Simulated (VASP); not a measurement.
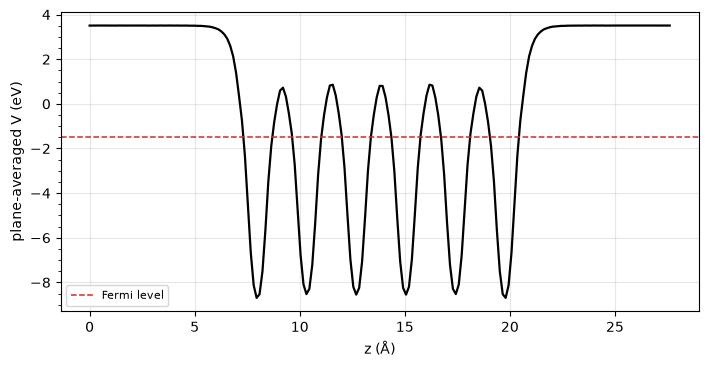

CdO (slab). Plane average of the electrostatic potential (local pseudopotential plus Hartree) felt by an electron across the slab.

These are results of VASP, Kohn-Sham DFT of a periodic cell, PBEsol, VASP PAW PBE potentials, recommended, not measurements.

Core electrons are frozen (PAW), and the valence fields are smoothed inside the atomic spheres.

How far above the Fermi level of the calculation is the vacuum level?

Answer. 5.0 eV.

How thick is the slab, and how wide the vacuum?

Answer. The outermost nuclei are 11.8 Å apart, in 6 atomic planes; the rest of the cell's height, 15.9 Å, is vacuum.

Cost: the VASP run behind this took 80 s of wall time on 8 MPI ranks of Intel Xeon Platinum 8488C (Sapphire Rapids). Launch command: `mpirun -np 8 vasp_std > vasp.out`. The host was shared with other jobs, which can slow a run.
